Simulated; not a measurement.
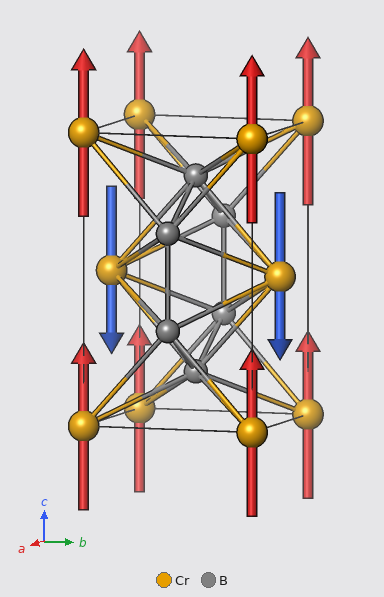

An orthographic ball-and-stick view of the structure, slightly off an axis. The lines enclose the cell (the run's own, in a reduced setting); boundary atoms appear with their images. Arrows are the site magnetic moments above 0.25 μB (those induced on non-metal atoms are left out); longer means larger, and red and blue are up and down (without spin-orbit coupling the axis itself is arbitrary).

This is the state reached for CrB2. Method used: DFT r2SCAN, scalar-relativistic, plane waves, PAW. It ran with cutoff 500 eV, k-points about 0.18 Å⁻¹ apart, Gaussian smearing of 0.05 eV, collinear spins.

What do the arrows say about the order?

Answer. Antiferromagnetic (within this cell). Site moments: 1 Cr +1.9 μB and 1 Cr −1.9 μB. The net spin moment of the whole cell is 0.0 μB.

Origin of the cell: a structure as deposited in the Crystallography Open Database. Earlier steps of the study, as a rule a relaxation of our own, may have changed the cell and positions, so they can lie some per cent off the listed ones. It was the input of a calculation with the program.

Cost: the run behind this (6 atoms in its input, 2 SCF iterations) needed 2 min (wall time) on 4 threads of Arm Neoverse V1, with a peak memory of 2.5 GiB. The command was `dft run input.yaml --threads 4 --pin off --max-ram 7168MiB --backend cpu --events-out ev --progress --plain --runs-dir out`. The host was shared with other jobs. The program was a development build.
